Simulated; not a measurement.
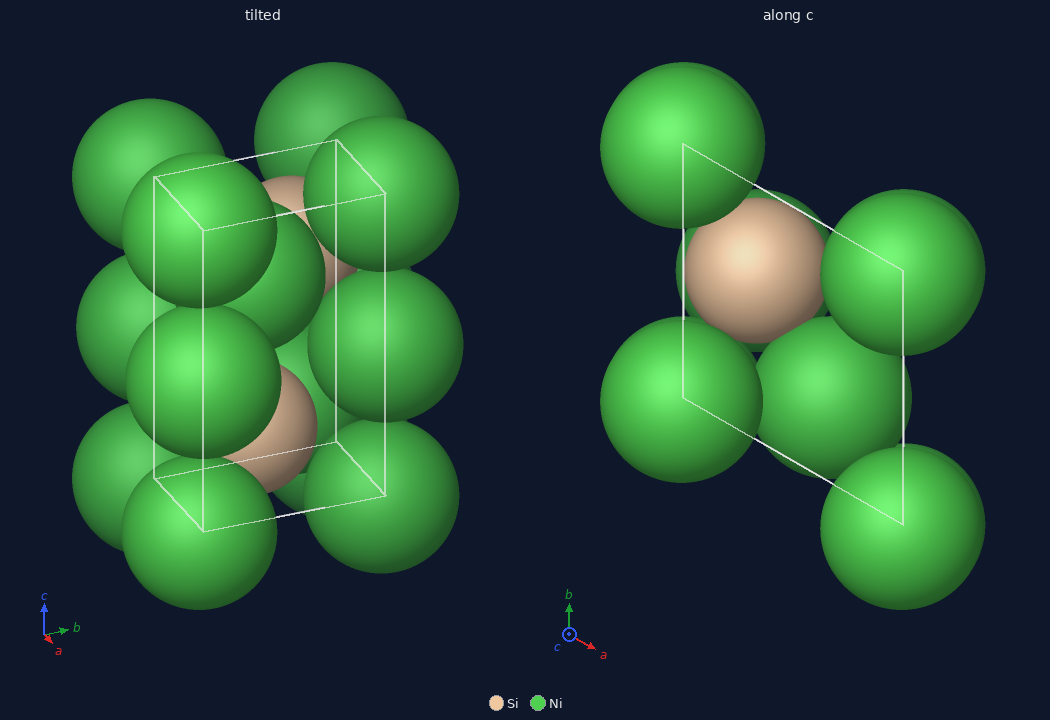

Space-filling model, viewed slightly off an axis and along the c axis. Atoms at the boundary of the simulation cell (the box) are drawn once for each face, edge or corner they touch.

This input was run:
```yaml
crystal:
  lattice:
    - [3.8684636537, 0.0, 0.0]
    - [-1.9342318269, 3.3501877977, 0.0]
    - [0.0, 0.0, 4.9169852589]
  atoms:
    - { symbol: Si, position: [0.3333333333, 0.6666666667, 0.75] }
    - { symbol: Si, position: [0.6666666667, 0.3333333333, 0.25] }
    - { symbol: Ni, position: [-0.0099546658, -0.0199093317, 0.0] }
    - { symbol: Ni, position: [0.0, 0.0, 0.5] }
    - { symbol: Ni, position: [0.3333333333, 0.6666666667, 0.25] }
    - { symbol: Ni, position: [0.6666666667, 0.3333333333, 0.75] }
basis:
  ecutwfc: 420
kpoints:
  mp_grid: { grid: [12, 12, 10] }
hamiltonian:
  xc: pbesol
scf:
  occupations: { method: gaussian, width: 0.15 }
output:
  forces: true
  stress: true
  eigenvalues: true
```
Run as:
```sh
dft run input.yaml --threads 1 --pin off --max-ram 2560MiB --backend cpu --events-out ev --progress --plain --runs-dir out
```

Level of theory and settings: DFT PBEsol, scalar-relativistic, plane waves, PAW, plane waves up to 420 eV, the zone sampled with 12×12×10 points, Gaussian smearing of 0.15 eV, no spin polarisation (a spin-restricted run, not always the ground state).

Question: Does it come out as a metal, or with a gap?

Answer: A metal: bands cross the Fermi level.

Question: Under what pressure is the structure?

Answer: The computed pressure is 0.2 GPa (compressed: it would expand).

Provenance: a structure as deposited in the Crystallography Open Database. The cell was then strained or its atoms displaced on purpose. A calculation with the program used it as input.

Timing: the PBEsol single point behind this (6 atoms in its input) took 89 s of wall time on one thread of Arm Neoverse V2, with a peak memory of 1 GiB. The host was shared, and the program was a development build.
